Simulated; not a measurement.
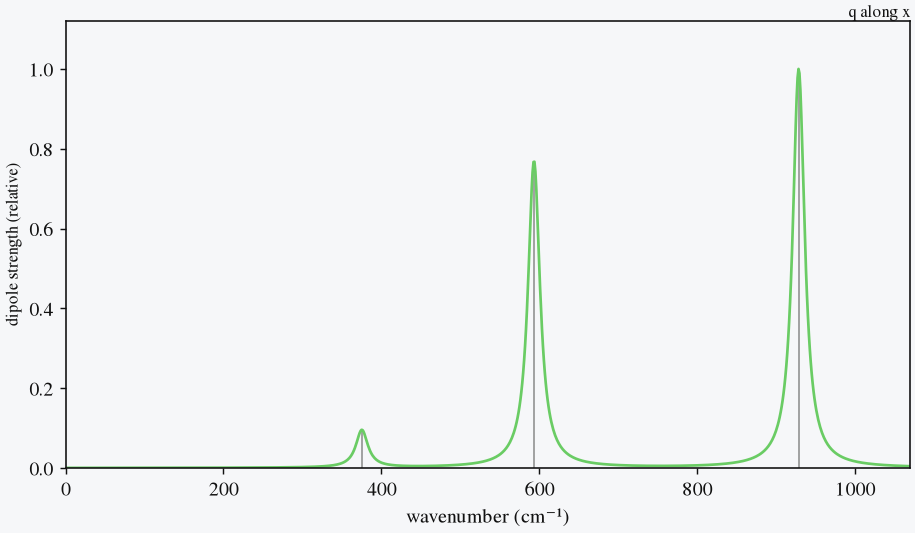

Polar optical modes, transverse and longitudinal, approaching the zone centre along x for WO₃, space group Pm-3m (No. 221). Lines are broadened by Lorentzians of 18 cm⁻¹ full width; the spectrum is scaled to its strongest line. Modes with imaginary frequency are left out of the spectrum.

Imaginary modes appear, the softest at 268.0i cm⁻¹, so the structure is dynamically unstable. The transverse (TO, twofold) lines lie at 593.3 and the longitudinal (LO) ones at 375.3 and 928.5 cm⁻¹, the same along x, y and z by the cubic symmetry.

Calculation: optical phonons of an insulator on the approach to the zone centre along x, y and z with the field of polar modes, imaginary frequencies are negative; plane waves with PAW datasets. Level: PBE, no spin polarisation.

```csv
setting,value
wave cutoff,420 eV
k mesh,8×8×8
occupations,fixed
pressure,7 GPa
```

The given structure:
```yaml
crystal:
  lattice:
    - [3.79035, 0.00000, 0.00000]
    - [0.00000, 3.79035, 0.00000]
    - [0.00000, 0.00000, 3.79035]
  atoms:
    - { symbol: W, position: [0.00000, 0.00000, 0.00000] }
    - { symbol: O, position: [0.00000, 0.00000, 0.50000] }
    - { symbol: O, position: [0.00000, 0.50000, 0.00000] }
    - { symbol: O, position: [0.50000, 0.00000, 0.00000] }
```

Caveats: a crossing between the sampled k points may be missed; response not fully shown to be converged on the k mesh; gap may have closed between mesh points.

Cost: the PBE phonon run behind this took 1.8 min (wall time) on one thread of Intel Xeon Platinum 8259CL (Skylake/Cascade Lake), with a peak memory of 0.95 GiB. Launch command: `dft run input.yaml --threads 1 --pin off --max-ram 3072MiB --backend cpu --events-out ev --progress --plain --runs-dir out`. The host was shared with other jobs. The program was a development build.
